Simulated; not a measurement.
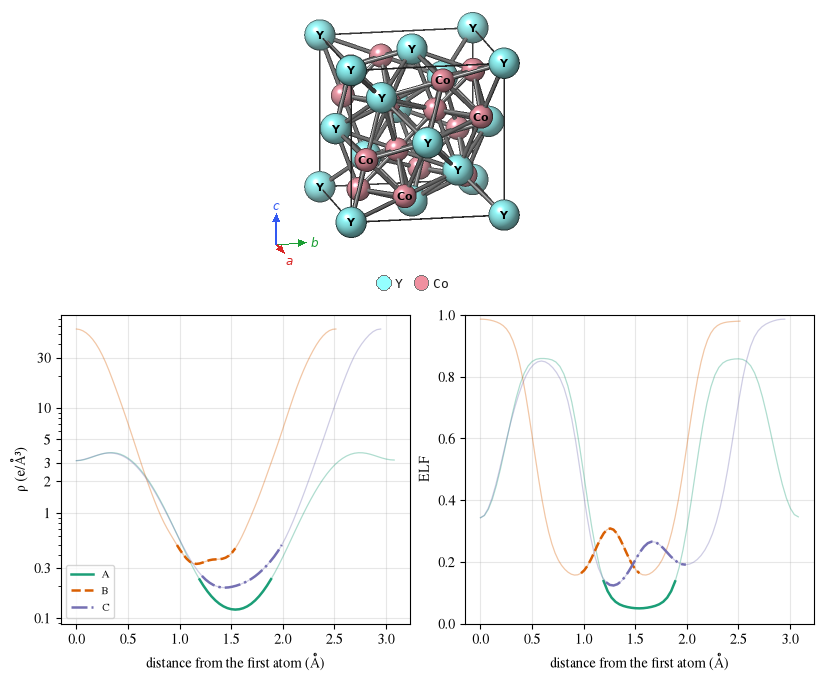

Figure. YCo2. Valence charge density (pseudo) and electron localisation function along straight lines between neighbouring atoms. Thin, pale parts lie inside the atomic spheres. The structure is drawn too.

Space group Fd-3m; computed without spin polarisation.

Theory: DFT PBE, scalar-relativistic, plane waves, PAW.

In a PAW calculation such maps are meaningful between the atoms, not at the nuclei.

```
Y Co
1.0
     7.11110    0.00000    0.00000
     0.00000    7.11110    0.00000
     0.00000    0.00000    7.11110
Y Co
8 16
Direct
  0.00000 0.00000 0.00000
  0.50000 0.50000 0.00000
  0.50000 0.00000 0.50000
  0.00000 0.50000 0.50000
  0.25000 0.25000 0.25000
  0.75000 0.75000 0.25000
  0.75000 0.25000 0.75000
  0.25000 0.75000 0.75000
  0.62500 0.12500 0.12500
  0.12500 0.62500 0.12500
  0.12500 0.12500 0.62500
  0.62500 0.62500 0.62500
  0.62500 0.37500 0.37500
  0.12500 0.87500 0.37500
  0.12500 0.37500 0.87500
  0.62500 0.87500 0.87500
  0.87500 0.37500 0.12500
  0.37500 0.87500 0.12500
  0.37500 0.37500 0.62500
  0.87500 0.87500 0.62500
  0.87500 0.12500 0.37500
  0.37500 0.62500 0.37500
  0.37500 0.12500 0.87500
  0.87500 0.62500 0.87500
```

> Which curve belongs to which contact (Co–Co, Y–Co and Y–Y)? The first atom named is at distance zero.

Curve A: Y–Y (3.08 Å): the density is about 0.12 e/Å³ at the midpoint; the ELF is about 0.05 at the midpoint: no shared electron pair shows on this line. Curve B: Co–Co (2.51 Å): ρ at the midpoint is about 0.35 e/Å³; the ELF is about 0.30 at the midpoint. Curve C: Y–Co (2.95 Å): the density is about 0.2 e/Å³ at the midpoint; the ELF is about 0.20 at the midpoint; no localised pair shows between them.

Run time: the PBE cell relaxation behind this (6 atoms in its input) took 55 s (wall time) on one thread of Arm Neoverse V1, with a peak memory of 0.44 GiB. Launch command: `dft run input.yaml --threads 1 --pin off --max-ram 2560MiB --backend cpu --events-out ev --progress --plain --runs-dir out`. The host was shared, and the program was a development build.
